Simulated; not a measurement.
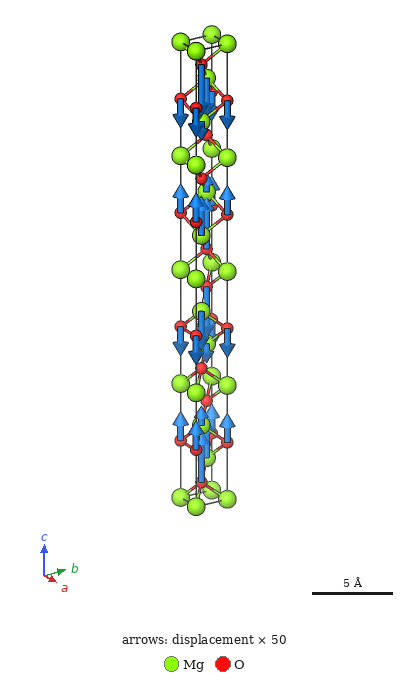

A relaxation of an interface cell of composition MgO. The starting structure is drawn; blue arrows show the displacements (the part carried along by the change of the cell is left out), 50 times their true length.

The picture is a ball-and-stick view of the cell of the calculation, seen slightly off an axis.

Case: symmetric tilt boundary Sigma 3 (1 1 1), mirror on a plane, shift [0, 0].

The calculation used DFT PBEsol, scalar-relativistic, plane waves, PAW. Settings: plane-wave cutoff 420 eV; k-point mesh 12 × 12 × 1; occupations gaussian; smearing width 0.05 eV; no spin polarisation; cell relaxed at fixed a, b, alpha, beta, gamma; force threshold 0.02 eV/Å; at most 60 steps.

> What happened in the run?

The largest moves relative to the cell, 0.068 Å, are those of O atoms. Largest moves by element: O 0.068 Å, Mg 0.051 Å. The volume changes by +1.0 %, with a = b unchanged at 2.980 Å, c 29.197 → 29.502 Å (+1.0 %). Near-neighbour distances that change, for instance: Mg–O 2.107 → 2.155 Å. Among the angles between lasting bonds that change: O–Mg–O 70.5° → 74.0°, O–Mg–O 90.0° → 87.5°, Mg–O–Mg 90.0° → 87.5°. Over 4 accepted moves (6 points after the start) the energy falls by 0.198 eV per cell of the calculation. Largest force component: 1.1 eV/Å at the start, 0.00015 eV/Å at the end. Pressure: 1.13 GPa at the start and −0.71 GPa at the end. At 2 points the geometry stayed and the basis and grid were re-selected for the new cell (energy shift of 10.2 meV per cell of the calculation at most each time). Cost: 97 s on 2 threads of AMD EPYC 7R43 64-Core Processor (Zen 3) (shared host), peak memory 0.88 GiB.
